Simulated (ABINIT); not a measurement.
# Run report: NbRu, geometry relaxation (part 3 of 3)

The same run, continued: NbRu (2 atoms in the cell); Kohn-Sham DFT of a periodic cell, LDA, JTH PAW LDA v2.0, no spin polarisation (ABINIT 10.8.3); cutoff 435.38 eV, 10×10×6 k-mesh, fermi-dirac of 0.05 eV. The structure derives from a Materials Project entry.

Geometry of the input (Å; fractional positions):
```
2.3289  -1.6371  0.0000
2.3289  1.6371  0.0000
-0.0145  0.0000  4.2371
Ru 0.5000  0.5000  0.5000
Nb 0.0000  0.0000  0.0000
```

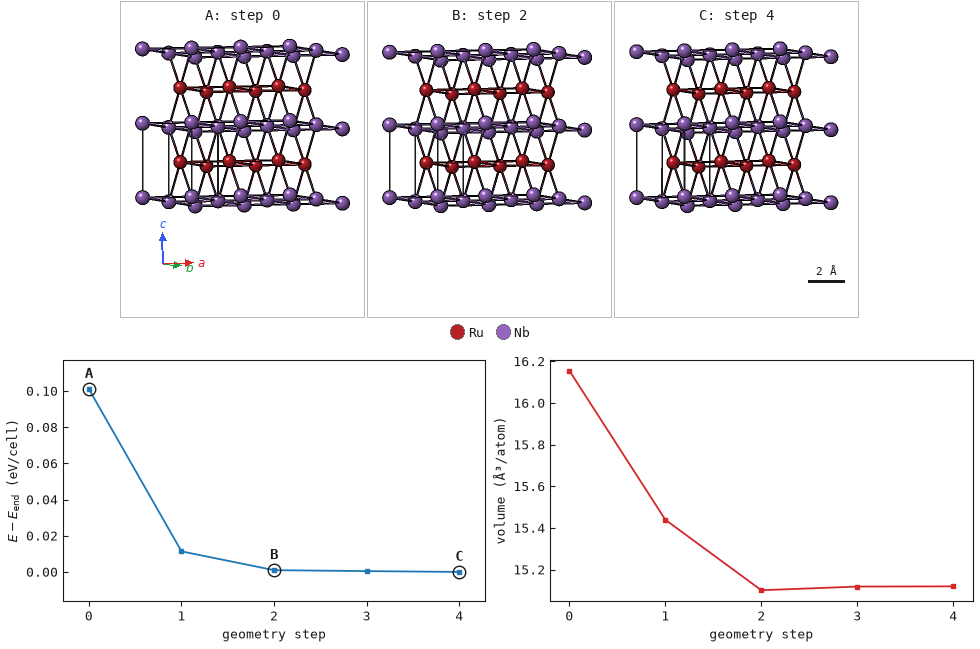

**Figure 1.** Frames of the relaxation (ball-and-stick view of the cell of the calculation, repeated 3 × 2 × 2, seen at an oblique angle) above the curves, on which the letters mark them (steps are counted from 0).

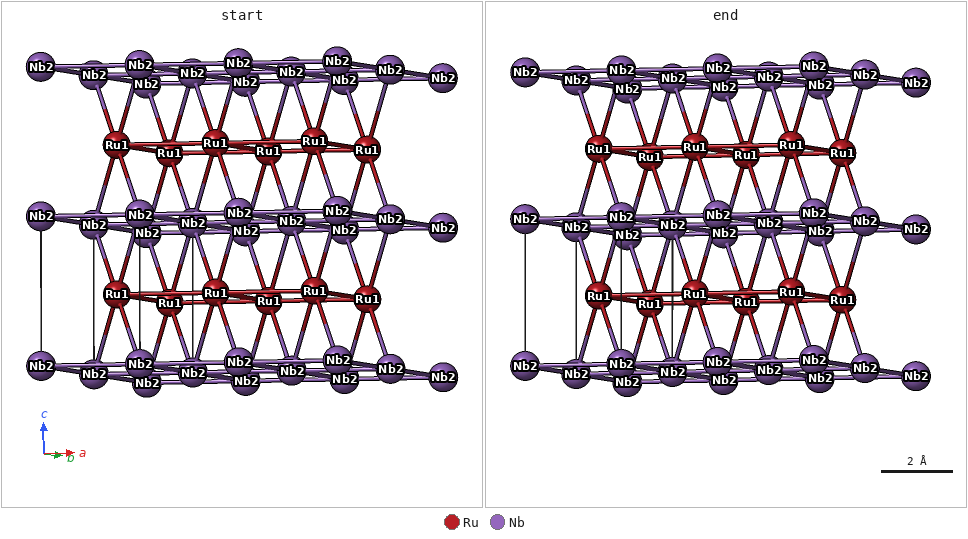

**Figure 2.** Before (left) and after (right) the relaxation, at one scale (ball-and-stick view of the cell of the calculation, repeated 3 × 2 × 2, seen at an oblique angle). No atom moves by more than 0.005 Å relative to the cell. Cell: a = b 2.847 → 2.775 Å (−2.5 %), c 4.237 → 4.159 Å (−1.9 %), α 90.2° → 90.0°, β 90.2° → 90.0°, γ 70.2° → 70.8°. Volume −6.4 %. Among the contacts that change: Nb2–Nb2 2.847 → 2.775 Å, Ru1–Ru1 2.847 → 2.775 Å, Ru1–Nb2 2.677 → 2.628 Å. The space group (tolerance 0.01 Å) goes from C2/m (No. 12) to Cmmm (No. 65). The energy falls by 0.101 eV per cell of the calculation in 4 geometry steps. All forces vanish by symmetry, so only the cell relaxes. (Atoms are counted from 1 in the order of the input.)

The LDA cell relaxation behind this (2 atoms in its input) took 3.7 min of wall time on one thread of AMD EPYC 9R45 (Zen 5). The command was `abinit run.abi > log 2>&1`. The host was shared with other jobs, which can slow a run.
